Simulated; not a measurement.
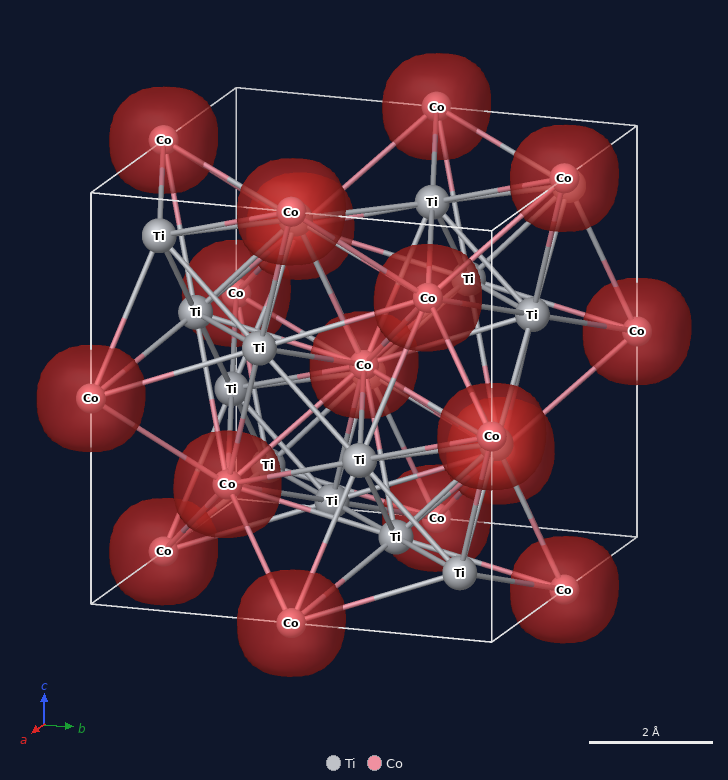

Ti2Co. Isosurfaces of the spin density at +0.04 (red) and −0.04 e/Å³ (blue), seen slightly off an axis. Sticks mark near contacts.

Space group Fd-3m; spin-polarised.

The calculation used DFT PBEsol, scalar-relativistic, plane waves, PAW.

> Describe the spin distribution.

The largest spin moments sit on Co: +1.0 μB (×8) in one cell of 24 atoms: parallel moments (a ferromagnetic arrangement) in this solution. The cell of the calculation (6 atoms) carries 1.9 μB of net spin moment. Only one sign reaches the isovalue.

Run time: a run of the PBEsol cell relaxation behind this needed 1.8 min (wall time) on one thread of Intel Xeon 6975P-C (Granite Rapids). Shared host; development build.
